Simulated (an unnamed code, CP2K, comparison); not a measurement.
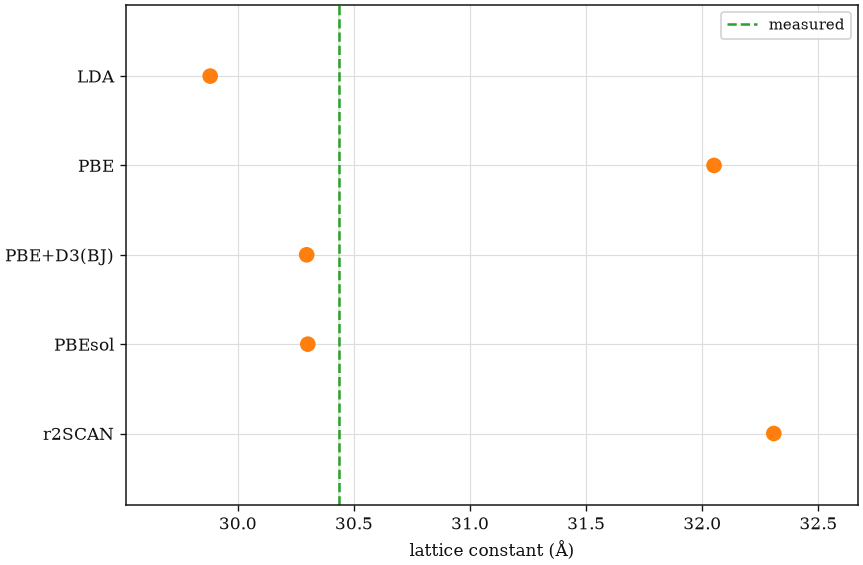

Figure. Lattice constant c (R-3m, standard setting, hexagonal axes) by several levels of theory beside the measured value for Bi₂Te₃ (rhombohedral tetradymite), space group R-3m (No. 166).

The measurement: powder XRD, Rietveld refinement; undoped, powdered flux-grown crystal.

Settings: LDA: 420 eV, k mesh 9×9×9, own relaxed cell; PBE: 420 eV, k mesh 9×9×9, own relaxed cell; PBE+D3(BJ): 420 eV, k mesh 9×9×9, own relaxed cell; PBEsol: 420 eV, k mesh 9×9×9, own relaxed cell; r2SCAN: 500 eV, k mesh 9×9×9, own relaxed cell.

The measured value is 30.436 ± 0.003 Å. About equally near: PBEsol; PBE+D3(BJ). From nearest to farthest: PBEsol 30.30 (−0.4 %); PBE+D3(BJ) 30.30 (−0.5 %); LDA 29.88 (−1.8 %); PBE 32.05 (+5.3 %); r2SCAN 32.31 (+6.2 %) (values in Å). The measurement lies within the span of the levels: LDA falls short and PBE overshoots, the usual pattern of over- and underbinding; PBE lacks the dispersion attraction, which the corrected levels supply.

How it was computed, with the unnamed code: density functional and related methods for the ideal system with static nuclei, beside a published experiment.

- measurement temperature: 300 K

Caveats: about the measurement and the calculation: same hexagonal axis of the same phase; measured at 300 K, computed with static nuclei; runs made as convergence tests (coarser mesh, lower cutoff, thinner slab) are left out here.

Notes kept with the whole set of runs made for this paper; some concern runs or levels that aren't shown here:
- values of PBEsol for dielectric response are left out as unreliable at these settings
- Gaps are listed without sign. In a narrow-gap compound of elements this heavy, spin-orbit coupling can close the PBE gap and reopen it inverted, so a small PBE+SOC gap may stand for inverted bands; no parity analysis was made, and no spin-orbit shift is carried over from PBE.
- Levels with a program named in square brackets are cheap methods (force fields, semi-empirical and tight-binding models, small bases), run as shipped; force fields were fitted by their makers to measured properties of such substances, so their agreement is no prediction.
- The G0W0 on PBE run 'gw' ended as timeout.
- The PBE, cutoff lowered to 240 eV run 'relax cell and atoms' ended as not converged.
- The r2SCAN run 'dielectric' ended as timeout.
- Functionals with unscreened exact exchange ran on a coarse mesh, on which their gaps converge slowly.
- Levels not marked +SOC leave out spin-orbit coupling, which matters for the bands of elements this heavy.
- Cells, moduli and phonons were computed without spin-orbit coupling.
- The levels marked 'coarse k mesh' or 'cutoff lowered' are unconverged on purpose, to show what the saving costs.
- Finished on this crystal but giving none of the quantities compared: PBEsol+SOC.
- A PBEsol run 'phonons by linear response' ended as timeout; a repeat with other settings finished and is the one used.
- A PBE run 'independent-particle optical spectrum' ended as timeout; a repeat with other settings finished and is the one used.

Timing: the runs behind this (inputs of 5 atoms), on various Arm Neoverse and Intel Xeon processors. For example: LDA single point in the unnamed code, 2.7 s on 4 threads; PBEsol single point in the unnamed code, 3.8 s on 4 threads; PBEsol cell relaxation in the unnamed code (2 runs), 29 to 44 s each on 4 threads; r2SCAN cell relaxation in the unnamed code, 1.8 min on 4 threads; LDA cell relaxation in the unnamed code, 2.8 min on 4 threads. The times give a sense of scale, and aren't a controlled comparison. The hosts were shared with other jobs. The unnamed code was a development build.
